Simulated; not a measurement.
Run report: BaTiO3, single-point calculation (part 1 of 2)

System: BaTiO3 (slab, 20 atoms in the cell).
Method: DFT PBE, scalar-relativistic, plane waves, PAW, no spin polarisation.

The structure derives from an entry of the Crystallography Open Database. It belongs to a series of runs on one base structure; here: (0 1 2) slab cut from the bulk. Figures and captions count atoms from 1; the log counts them from 0 in places.

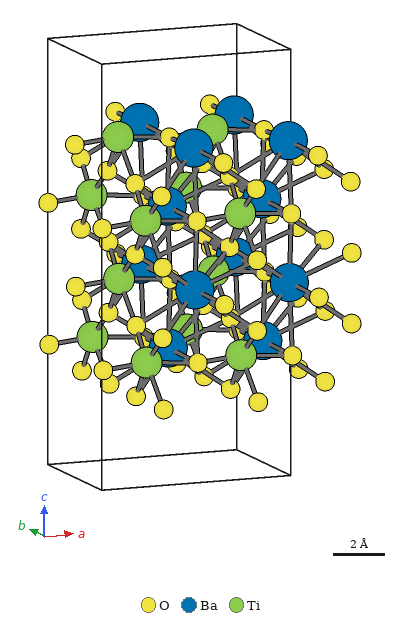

Fig. 1: The input geometry (ball-and-stick view of the 2 × 1 repeat of the cell, with the vacuum cut short, seen slightly off an axis; bonded neighbours outside the cell are drawn too). An atom can appear more than once, as a periodic image.

## Summary

- outcome: converged
- electrons treated: 160
- free energy: −40625.0024 eV
- work function, top face: 3.32 eV
- work function, bottom face: 8.95 eV
- Fermi energy: 1.691 eV
- gap on the k-point mesh: none (metallic)
- work function (upper face): 3.32 eV
- largest force (length of the vector): 3.190 eV/Å
- hardware: 2 threads of Arm Neoverse V2, 24 GiB of memory available, shared host
- wall time: 97 s (CPU time 3.1 min)
- peak memory: 1.3 GiB

## Remarks

The program warns: the density in the vacuum is higher than it should be, so vacuum levels may be off; the exchange-correlation potential is rough where the density is thin.

## The input
```yaml
crystal:
  lattice:
    - [4.0597679988, 0.0, 0.0]
    - [0.0, 5.7261413257, 0.0]
    - [0.0, 0.0, 25.2815648938]
  atoms:
    - { symbol: O, position: [0.5091350327, 0.7446882097, 0.2966588513] }
    - { symbol: O, position: [0.5091350327, 0.2553117903, 0.2966588513] }
    - { symbol: O, position: [0.0170518166, 0.0, 0.3547913568] }
    - { symbol: Ba, position: [0.9896919926, 0.5, 0.358562092] }
    - { symbol: Ti, position: [0.4753080955, 0.0, 0.3618028352] }
    - { symbol: O, position: [0.5038340699, 0.2446882097, 0.4105049558] }
    - { symbol: O, position: [0.5038340699, 0.7553117903, 0.4105049558] }
    - { symbol: O, position: [0.0117508539, 0.5, 0.4686374613] }
    - { symbol: Ba, position: [0.9843910299, 0.0, 0.4724081965] }
    - { symbol: Ti, position: [0.4700071328, 0.5, 0.4756489397] }
    - { symbol: O, position: [0.4985331072, 0.7446882097, 0.5243510603] }
    - { symbol: O, position: [0.4985331072, 0.2553117903, 0.5243510603] }
    - { symbol: O, position: [0.0064498911, 0.0, 0.5824835658] }
    - { symbol: Ba, position: [0.9790900672, 0.5, 0.586254301] }
    - { symbol: Ti, position: [0.46470617, 0.0, 0.5894950442] }
    - { symbol: O, position: [0.4932321445, 0.2446882097, 0.6381971648] }
    - { symbol: O, position: [0.4932321445, 0.7553117903, 0.6381971648] }
    - { symbol: O, position: [0.0011489284, 0.5, 0.6963296703] }
    - { symbol: Ba, position: [0.9737891044, 0.0, 0.7001004055] }
    - { symbol: Ti, position: [0.4594052073, 0.5, 0.7033411487] }
basis:
  ecutwfc: 420
kpoints:
  mp_grid: { grid: [7, 5, 1] }
hamiltonian:
  xc: pbe
scf:
  occupations: { method: gaussian, width: 0.05 }
output:
  forces: true
  stress: true
  eigenvalues: true
  write_density: true
  write_potential: true
  elf: true
  volumetric_format: npy
efield:
  axis: 3
  dipole_correction: true
  ramp_width: 0.04
```

Launched with:
```bash
dft run input.yaml --threads 2 --pin off --max-ram 5120MiB --backend cpu --events-out ev --progress --plain --runs-dir out
```

## The program's output
```
Engine: dft, aarch64-unknown-linux-gnu
Pseudopotentials: kind: paw
Pseudopotential: O, paw, valence charge 6, recommended cutoff 420 eV (normal), O.paw
Pseudopotential: Ba, paw, valence charge 10, recommended cutoff 420 eV (normal), Ba.paw
Pseudopotential: Ti, paw, valence charge 12, recommended cutoff 420 eV (normal), Ti.paw
Functional definition: PBE
  parameter kappa = 0.804
  parameter beta = 0.06672455060314922
  exchange = pbe_x(kappa = kappa, mu = beta*pi^2/3)
  correlation = pbe_c(beta = beta)
Crystal: 20 atoms, lattice volume = 587.716 Å³
Basis set: ecut = 420 eV, 11531 PW (Γ), exchange–correlation on 60×80×360 points (8 copies of the dense FFT grid, shifted against one another)
Bands: 100, of which v1, the nominal top of the filled ones, is band 80 counted from 1 (79 counted from 0)
Symmetry: 2 space group operations
Space group: Pm (ITA 6), of the structure as read, at distance tolerance 8.4e-5 Å
k-points: 12 of 35 (time reversal used)
Non-local potential: O, projectors of the file, l = 0: 2, l = 1: 2, l = 2: 1
Non-local potential: Ba, projectors of the file, l = 0: 3, l = 1: 2, l = 2: 2, l = 3: 2
Non-local potential: Ti, projectors of the file, l = 0: 3, l = 1: 2, l = 2: 3, l = 3: 1
PAW form: soft (Blöchl's): semilocal exchange-correlation on the pseudo side does not see the compensation charge
PAW one-centre angular grid: O, 110 points (default); XC on 64 Gauss nodes
PAW one-centre angular grid: Ba, 194 points (default); XC on 64 Gauss nodes
PAW one-centre angular grid: Ti, 590 points (default); XC on 64 Gauss nodes
Initial density: superposition of atomic densities (neutral atoms: chi_scale 0, normalization atom), corrected by the library's trained network
Initial wavefunctions: pseudopotential atomic-orbital guess
Functional: x = pbe(κ = 0.804, μ = 0.2195149727645171), c = pbe(β = 0.06672455060314922)
SCF iter   1: F=—  HF=-40625.638572 eV  |F-HF|=—  |Δ(HF+E_count)|=         —  Δρ=5.84e-2  dr2=1.67e2  ethr=1.77e-3  p=0.754 e·Å  D=2.32e-1 V/Å  ΔV_dip=-5.87 eV  dr2_dipole=1.16e2  V_vac-E_F(+/−)=3.02/8.90 eV  ⟨swp⟩=10.2  Hψ=6514  notcnv=0  defer=29
efield: sawtooth ramp at fractional position 0.9800 (placed from the atoms, in the widest stretch of the axis that holds none; the zero of the levels goes with the place), width 0.0400; the density the first Hamiltonian is built on has a dipole p = 0.754 e·Å; the dipole correction subtracts the counter field D = 2.32e-1 V/Å, which shifts the + side's vacuum level by -5.87 eV against the − side's; the planar-averaged density in the ramp window peaks in size at 4.0e-5 e/Å³
preconditioner: auto → LDOS  [metal: Δε(μ)=0.018 eV  Ē_g=9.747 eV  σ=0.050 eV  W_gap=0.20  n_scr=110 (ndim 8)  ℏωp=16.8 eV  f_vac=0.482  D(μ)=25.35/eV (n_scr^D=224)  β→1.0]
SCF iter   2: F=—  HF=-40625.777237 eV  |F-HF|=—  |Δ(HF+E_count)|=   1.39e-1  Δρ=4.37e-2  dr2=6.11e0  ethr=1.77e-3  p=0.720 e·Å  D=2.22e-1 V/Å  ΔV_dip=-5.61 eV  dr2_dipole=1.21e0  V_vac-E_F(+/−)=3.25/8.86 eV  ⟨swp⟩=2.0  Hψ=2092  notcnv=0  defer=121
SCF iter   3: F=—  HF=-40625.136726 eV  |F-HF|=—  |Δ(HF+E_count)|=   6.41e-1  Δρ=2.60e-2  dr2=1.90e0  ethr=1.77e-3  p=0.721 e·Å  D=2.22e-1 V/Å  ΔV_dip=-5.61 eV  dr2_dipole=3.58e-1  V_vac-E_F(+/−)=3.28/8.89 eV  ⟨swp⟩=2.0  Hψ=1147  notcnv=0  defer=121
SCF iter   4: F=—  HF=-40625.483248 eV  |F-HF|=—  |Δ(HF+E_count)|=   3.47e-1  Δρ=5.14e-2  dr2=8.90e1  ethr=1.19e-3  p=0.723 e·Å  D=2.23e-1 V/Å  ΔV_dip=-5.63 eV  dr2_dipole=6.07e1  V_vac-E_F(+/−)=3.10/8.73 eV  ⟨swp⟩=2.0  Hψ=2054  notcnv=0  defer=130  recentre
SCF iter   5: F=—  HF=-40625.037333 eV  |F-HF|=—  |Δ(HF+E_count)|=   4.46e-1  Δρ=1.17e-2  dr2=2.68e0  ethr=1.19e-3  p=0.704 e·Å  D=2.17e-1 V/Å  ΔV_dip=-5.48 eV  dr2_dipole=1.54e0  V_vac-E_F(+/−)=3.31/8.79 eV  ⟨swp⟩=2.0  Hψ=1120  notcnv=0  defer=130
SCF iter   6: F=—  HF=-40625.022179 eV  |F-HF|=—  |Δ(HF+E_count)|=   1.52e-2  Δρ=7.11e-3  dr2=5.41e-1  ethr=1.19e-3  p=0.706 e·Å  D=2.17e-1 V/Å  ΔV_dip=-5.50 eV  dr2_dipole=1.86e-1  V_vac-E_F(+/−)=3.32/8.82 eV  ⟨swp⟩=1.0  Hψ=1323  notcnv=0  defer=103
SCF iter   7: F=—  HF=-40625.012003 eV  |F-HF|=—  |Δ(HF+E_count)|=   1.02e-2  Δρ=3.68e-3  dr2=1.32e-1  ethr=3.38e-4  p=0.716 e·Å  D=2.20e-1 V/Å  ΔV_dip=-5.57 eV  dr2_dipole=7.29e-3  V_vac-E_F(+/−)=3.32/8.89 eV  ⟨swp⟩=2.0  Hψ=1119  notcnv=0  defer=138
SCF iter   8: F=—  HF=-40625.007380 eV  |F-HF|=—  |Δ(HF+E_count)|=   4.62e-3  Δρ=3.10e-3  dr2=1.01e-1  ethr=8.26e-5  p=0.720 e·Å  D=2.22e-1 V/Å  ΔV_dip=-5.60 eV  dr2_dipole=2.60e-2  V_vac-E_F(+/−)=3.32/8.92 eV  ⟨swp⟩=2.0  Hψ=1245  notcnv=0  defer=142
SCF iter   9: F=—  HF=-40625.004864 eV  |F-HF|=—  |Δ(HF+E_count)|=   2.52e-3  Δρ=2.84e-3  dr2=1.25e-1  ethr=6.30e-5  p=0.723 e·Å  D=2.22e-1 V/Å  ΔV_dip=-5.62 eV  dr2_dipole=6.36e-2  V_vac-E_F(+/−)=3.32/8.94 eV  ⟨swp⟩=1.7  Hψ=1100  notcnv=0  defer=142
SCF iter  10: F=—  HF=-40625.002716 eV  |F-HF|=—  |Δ(HF+E_count)|=   2.15e-3  Δρ=1.45e-3  dr2=1.61e-2  ethr=6.30e-5  p=0.726 e·Å  D=2.24e-1 V/Å  ΔV_dip=-5.65 eV  dr2_dipole=7.66e-7  V_vac-E_F(+/−)=3.31/8.96 eV  ⟨swp⟩=1.5  Hψ=1088  notcnv=0  defer=142
SCF iter  11: F=—  HF=-40625.001841 eV  |F-HF|=—  |Δ(HF+E_count)|=   8.75e-4  Δρ=6.72e-4  dr2=1.51e-2  ethr=1.01e-5  p=0.728 e·Å  D=2.24e-1 V/Å  ΔV_dip=-5.67 eV  dr2_dipole=8.57e-3  V_vac-E_F(+/−)=3.31/8.97 eV  ⟨swp⟩=2.0  Hψ=1715  notcnv=0  defer=142
SCF iter  12: F=—  HF=-40625.002439 eV  |F-HF|=—  |Δ(HF+E_count)|=   5.98e-4  Δρ=4.38e-4  dr2=1.68e-3  ethr=9.42e-6  p=0.727 e·Å  D=2.24e-1 V/Å  ΔV_dip=-5.66 eV  dr2_dipole=1.18e-5  V_vac-E_F(+/−)=3.31/8.97 eV  ⟨swp⟩=1.0  Hψ=1056  notcnv=0  defer=142
SCF iter  13: F=—  HF=-40625.002595 eV  |F-HF|=—  |Δ(HF+E_count)|=   1.55e-4  Δρ=2.46e-4  dr2=4.94e-4  ethr=1.05e-6  p=0.726 e·Å  D=2.23e-1 V/Å  ΔV_dip=-5.65 eV  dr2_dipole=1.57e-5  V_vac-E_F(+/−)=3.31/8.96 eV  ⟨swp⟩=2.0  Hψ=1269  notcnv=0  defer=142
SCF iter  14: F=—  HF=-40625.002671 eV  |F-HF|=—  |Δ(HF+E_count)|=   7.64e-5  Δρ=1.70e-4  dr2=3.04e-4  ethr=3.09e-7  p=0.725 e·Å  D=2.23e-1 V/Å  ΔV_dip=-5.64 eV  dr2_dipole=5.19e-5  V_vac-E_F(+/−)=3.31/8.96 eV  ⟨swp⟩=2.0  Hψ=1633  notcnv=0  defer=142
SCF iter  15: F=—  HF=-40625.002677 eV  |F-HF|=—  |Δ(HF+E_count)|=   5.93e-6  Δρ=8.55e-5  dr2=8.14e-5  ethr=1.90e-7  p=0.724 e·Å  D=2.23e-1 V/Å  ΔV_dip=-5.64 eV  dr2_dipole=6.45e-9  V_vac-E_F(+/−)=3.32/8.95 eV  ⟨swp⟩=2.0  Hψ=1453  notcnv=0  defer=142
SCF iter  16: F=—  HF=-40625.002437 eV  |F-HF|=—  |Δ(HF+E_count)|=   2.40e-4  Δρ=5.23e-5  dr2=6.46e-5  ethr=5.09e-8  p=0.724 e·Å  D=2.23e-1 V/Å  ΔV_dip=-5.64 eV  dr2_dipole=1.97e-5  V_vac-E_F(+/−)=3.32/8.95 eV  ⟨swp⟩=2.1  Hψ=1916  notcnv=0  defer=142
SCF iter  17: F=—  HF=-40625.002441 eV  |F-HF|=—  |Δ(HF+E_count)|=   3.86e-6  Δρ=3.12e-5  dr2=1.95e-5  ethr=4.04e-8  p=0.724 e·Å  D=2.23e-1 V/Å  ΔV_dip=-5.64 eV  dr2_dipole=4.04e-6  V_vac-E_F(+/−)=3.32/8.95 eV  ⟨swp⟩=2.0  Hψ=1336  notcnv=0  defer=142
SCF iter  18: F=—  HF=-40625.002442 eV  |F-HF|=—  |Δ(HF+E_count)|=   6.63e-7  Δρ=1.89e-5  dr2=5.33e-6  ethr=1.22e-8  p=0.724 e·Å  D=2.23e-1 V/Å  ΔV_dip=-5.64 eV  dr2_dipole=6.93e-7  V_vac-E_F(+/−)=3.32/8.95 eV  ⟨swp⟩=2.0  Hψ=1403  notcnv=0  defer=142
SCF iter  19: F=—  HF=-40625.002442 eV  |F-HF|=—  |Δ(HF+E_count)|=   1.67e-7  Δρ=1.22e-5  dr2=2.24e-6  ethr=3.33e-9  p=0.724 e·Å  D=2.23e-1 V/Å  ΔV_dip=-5.64 eV  dr2_dipole=2.96e-7  V_vac-E_F(+/−)=3.32/8.95 eV  ⟨swp⟩=2.0  Hψ=1531  notcnv=0  defer=142
SCF iter  20: F=—  HF=-40625.002442 eV  |F-HF|=—  |Δ(HF+E_count)|=   2.81e-7  Δρ=7.26e-6  dr2=5.89e-7  ethr=1.40e-9  p=0.724 e·Å  D=2.23e-1 V/Å  ΔV_dip=-5.64 eV  dr2_dipole=1.49e-8  V_vac-E_F(+/−)=3.32/8.95 eV  ⟨swp⟩=2.0  Hψ=1446  notcnv=0  defer=142
SCF iter  21: F=—  HF=-40625.002443 eV  |F-HF|=—  |Δ(HF+E_count)|=   2.17e-7  Δρ=4.49e-6  dr2=1.71e-7  ethr=3.68e-10  p=0.724 e·Å  D=2.23e-1 V/Å  ΔV_dip=-5.64 eV  dr2_dipole=1.07e-10  V_vac-E_F(+/−)=3.32/8.95 eV  ⟨swp⟩=2.1  Hψ=1548  notcnv=0  defer=142
SCF iter  22: F=—  HF=-40625.002443 eV  |F-HF|=—  |Δ(HF+E_count)|=   1.66e-8  Δρ=3.66e-6  dr2=1.16e-7  ethr=6.25e-11  p=0.724 e·Å  D=2.23e-1 V/Å  ΔV_dip=-5.64 eV  dr2_dipole=3.88e-9  V_vac-E_F(+/−)=3.32/8.95 eV  ⟨swp⟩=21.9  Hψ=11570  notcnv=0
SCF iter  23: F=-40625.002443 eV  HF=-40625.002443 eV  |F-HF|=7.56e-8  |Δ(HF+E_count)|=   8.69e-8  Δρ=3.35e-6  dr2=9.05e-8  ethr=6.25e-11  p=0.724 e·Å  D=2.23e-1 V/Å  ΔV_dip=-5.64 eV  dr2_dipole=5.63e-9  V_vac-E_F(+/−)=3.32/8.95 eV  ⟨swp⟩=10.2  Hψ=8022  notcnv=0
WARN: efield: at this solve's end the planar-averaged density reaches 1.23e-5 e/Å³ inside the ramp window [0.9404, 0.0596] (bound 1e-5 e/Å³), and -3.17e-6 e/Å³ on another of its planes; by the running means of the window's planes the mean density over a ramp is at most 1.14e-5 e/Å³, which is held to the bound (the quickstart, § The vacuum guard, A window that rings); the window's nearer edge stands 5.99 Å from this solve's nearest atom along the axis. Its work functions, free energy, forces, stress, dipole, levels and responses can be off, and this figure does not tell by how much. A short vacuum, a low `basis.ecutwfc` or `basis.ecutrho_ratio` and negative occupations (`scf.occupations.method`) can put density there. See the manual's quickstart, § The vacuum guard
SCF 1 converged in 23 iterations: F = -40625.002443 eV  dr2 = 9.05e-8
  greatest PAW one-centre occupation: 0.999 electrons in one spin orbital (limit 2), on the Ti atom at site 4 (counted from 0), in its partial waves of l = 0
```

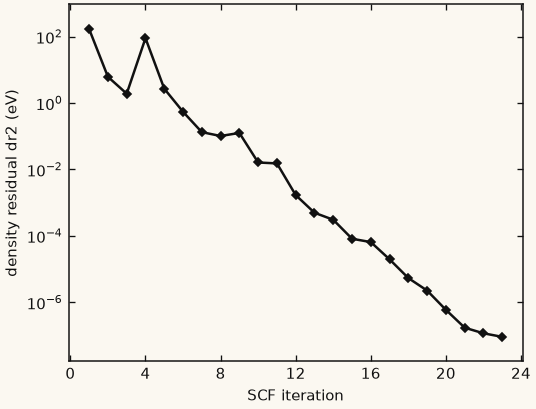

Fig. 2: Convergence of the self-consistent field: density residual dr2 against the SCF iteration. The residual comes down, with one marked jump up, by a factor of about 50, at step 4.

```
WARN: The output density's exchange-correlation potential varies sharply where the density is thin. Do not read a vacuum level from v_tot or v_xc, or from such a field of the output density. On a cell that repeats whose density bears no net charge and no dipole along the vacuum's axis use v_es (v_loc + v_h of the components); under efield.dipole_correction with no amplitude use v_es + v_field, which holds any external_charges[].barrier, or the levels of the report's work_function block, which leave it out; under a non-zero efield.amplitude the vacuum is tilted and has no level; on a cell that repeats and bears such a dipole with no correction it is tilted too, and efield.dipole_correction with no amplitude gives each side of its ramp a level where efield: is served; in a cell that repeats whose density bears a net charge (total_charge, or a fill off its count) it is curved and has none; of a slab under crystal.periodic whose density bears no net charge use v_es, which has a level on each side, short of where the two are joined; of another it falls or rises all the way out and has none; of a slab beside external_charges read slab_vacuum_level instead, which it has where they leave it neutral. The grid or the basis barely resolves most such structure, and the values can differ between equally converged runs; as a rule a tighter scf.convergence.dr2_threshold does not remove it. Where the density itself ripples (under the LDA too) a higher basis.ecutwfc lessens it. The files hold the spikes' plane waves up to the density's cutoff. Files: v_tot_of_output_density and the like, and their columns of v_z.tsv (output.write_potential); v_xc_of_output_density and the like, and their columns of v_comp_z.tsv (output.write_potential_components). Measured: with its Gaussian average of σ = 0.25 Å subtracted twice, the exchange-correlation potential is over 0.1 eV at 197 of the grid points where the equally averaged density (valence and model cores) is under 1e-3 e/Å³, and 0.225 eV at the most among them, at an averaged density of 6.1e-7 e/Å³. The input density's (outcome.potential() and, of a run that writes arrays, v_tot and v_xc) is over 0.1 eV, so measured, at 685 points of its own thin density, 0.208 eV at the most. See output.write_potential in the manual, Limitations
SCF converged after 23 iterations
Free energy (F): -40625.002443 eV
Harris-Foulkes:  -40625.002443 eV  (|F-HF|=7.56e-8)
Internal energy: -40624.964017 eV  (E = F + TS)
E sigma→0 (E₀):  -40624.983230 eV
Entropy (-TS):   -0.038426 eV (-1.921 meV/atom)
Fermi energy:    1.691155 eV
Dipole field:    D = 0.222945 V/Å  (p = 0.724107 e·Å, saw-weighted, corrected)
Work function:   Φ+ = 3.3167 eV   Φ− = 8.9533 eV
```
